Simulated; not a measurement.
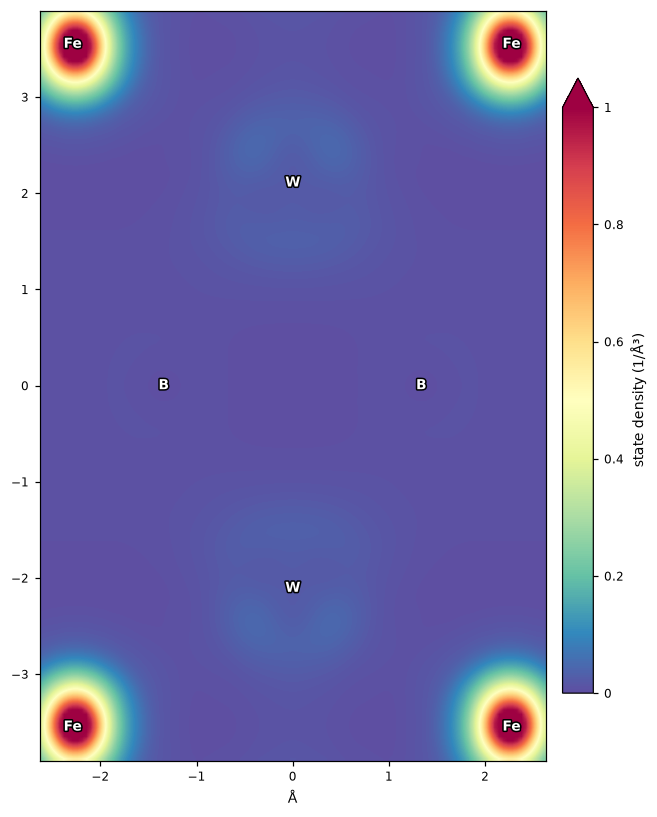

Figure 1: FeB$_{2}$W$_{2}$. Density of the Kohn–Sham states from −0.25 to +0.25 eV about the Fermi level (the states at the Fermi level), scaled to one electron a cell: a map on the (100) plane of the conventional cell.

Space group Immm; the calculation finds a residual pressure of about 5 GPa at this fixed cell; computed without spin polarisation. Spin-orbit coupling, left out here, splits and shifts the levels of such heavy elements, by tenths of an eV up to several eV. The cell comes from a database of computed structures, not from a measurement.

Computed with DFT PBE, scalar-relativistic, plane waves, PAW.

Core electrons are frozen (PAW), so the fields are smoothed inside the atomic spheres.

Which atoms and orbitals make up these states?

Projected on a minimal set of atomic orbitals (Löwdin), they are Fe 3d (50 %) and W 5d (40 %).
- In space (atomic cells sized by Bader volumes) the density divides as Fe about 50 %, W about 40 % and B about 10 %.
- Little of the density lies between the atoms' surroundings.

Cost of the run: 11 s on 2 threads of Arm Neoverse V1, on a shared host, peak memory 0.58 GiB.
